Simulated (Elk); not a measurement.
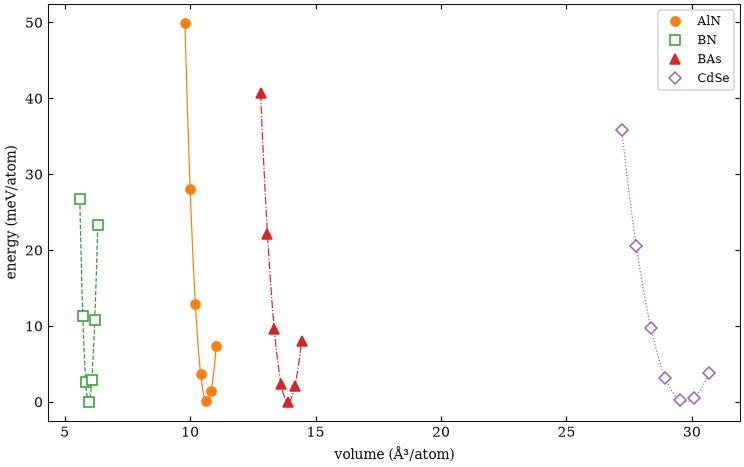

The figure shows the energy against volume, with one curve for each compound, for AlN, BAs, BN and CdSe (all in space group F-43m (No. 216)).

Calculation (Elk 11.2.3 (patched build)): all-electron LAPW DFT, no spin polarisation; energies at scaled volumes of the given cell, shape and fractions fixed, counted from the fit's minimum, third-order Birch-Murnaghan fit. Level: PBE.

occupations Fermi–Dirac; smearing width 0.05 eV; potentials APW+lo converged.

Settings that differ: AlN: k mesh 10×10×10; BN: k mesh 13×13×13; BAs: k mesh 10×10×10; CdSe: k mesh 8×8×8.

### Order the curves by fitted equilibrium volume, smallest first.

BN 5.955, AlN 10.670, BAs 13.904, CdSe 29.744 Å³/atom.

### Order the curves by fitted bulk modulus, smallest first.

CdSe 44.7, BAs 131.4, AlN 192.6, BN 372.1 GPa.

Time and hardware: 4 timed runs behind this (PBE single point; inputs of 2 atoms) needed 7 to 28 min of wall time each, on 2 to 4 threads of various AMD EPYC, Arm Neoverse and Intel Xeon processors. The hosts were shared, so the times are rough.
